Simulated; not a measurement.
Read the following structure.

```
Fe Ga
1.0
     5.78319    0.00000    0.00000
     0.00000    5.78319    0.00000
     0.00000    0.00000    5.78319
Fe Ga
12 4
Cartesian
  2.8916 0.0000 0.0000
  1.4458 1.4458 4.3374
  1.4458 4.3374 4.3374
  2.8916 2.8916 2.8916
  1.4458 4.3374 1.4458
  1.4458 1.4458 1.4458
  0.0000 0.0000 2.8916
  4.3374 1.4458 1.4458
  4.3374 4.3374 1.4458
  0.0000 2.8916 0.0000
  4.3374 4.3374 4.3374
  4.3374 1.4458 4.3374
  0.0000 0.0000 0.0000
  0.0000 2.8916 2.8916
  2.8916 0.0000 2.8916
  2.8916 2.8916 0.0000
```

What crystal do these data define?

The stoichiometry is GaFe$_{3}$. Its lattice is face-centred cubic, its space group Fm-3m (No. 225). Structure type: D0₃ (BiF₃ or Fe₃Al type). One cell contains 4 Ga, 12 Fe, 16 atoms in all. Each Ga has eight Fe in a cubic arrangement at 2.50 Å. Fe takes two kinds of site: 4b with eight Fe in a cubic arrangement at 2.50 Å; 8c with four Fe and four Ga in a cubic arrangement (2.50 Å to Fe, 2.50 Å to Ga). Some metal-metal contacts may not be counted. The bonds build a three-dimensional framework.

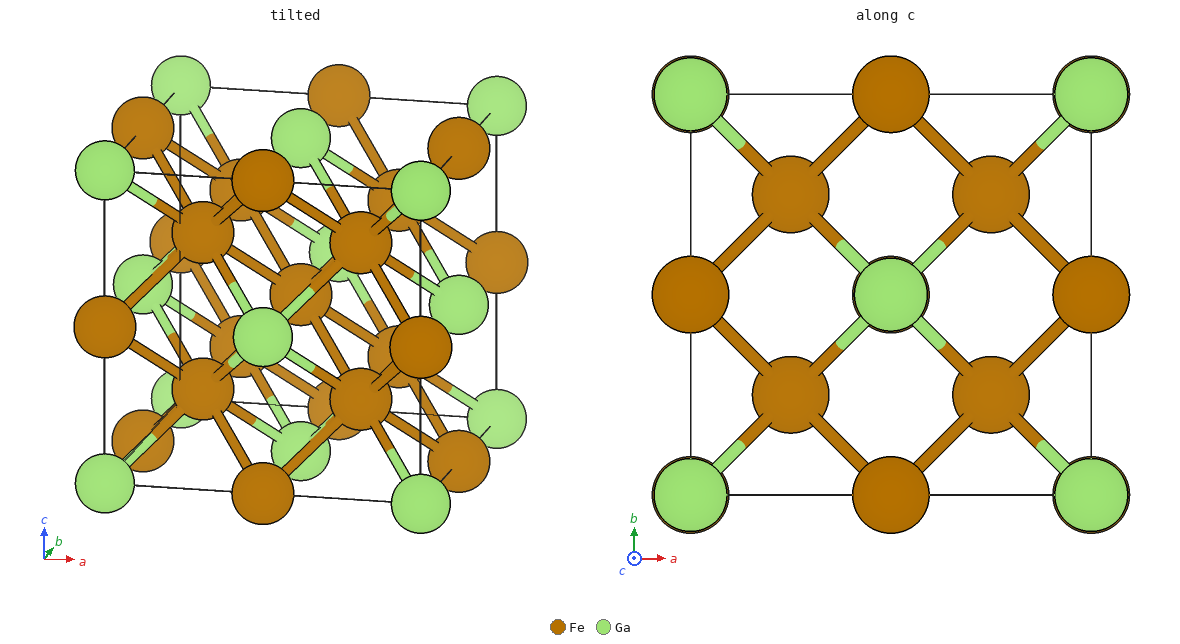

Ball-and-stick drawing of the structure, looking slightly off an axis and along the c axis. The frame is the conventional unit cell; atoms at its boundary are shown with their periodic copies. Colours: gallium green, iron orange.

The initial geometry was a structure listed in the Materials Project. Earlier steps of the study may have refined or changed the cell and positions. The program was used for an electronic-structure calculation on it.

Time and hardware: the PBE single point with spin-orbit coupling behind this (4 atoms in its input) took 31 s (wall time) on 4 threads of Intel Xeon Platinum 8375C (Ice Lake), with a peak memory of 1.2 GiB. Command: `dft run input.yaml --threads 4 --pin off --max-ram 9216MiB --backend cpu --events-out ev --progress --plain --runs-dir out`. The host was shared, and the program was a development build.
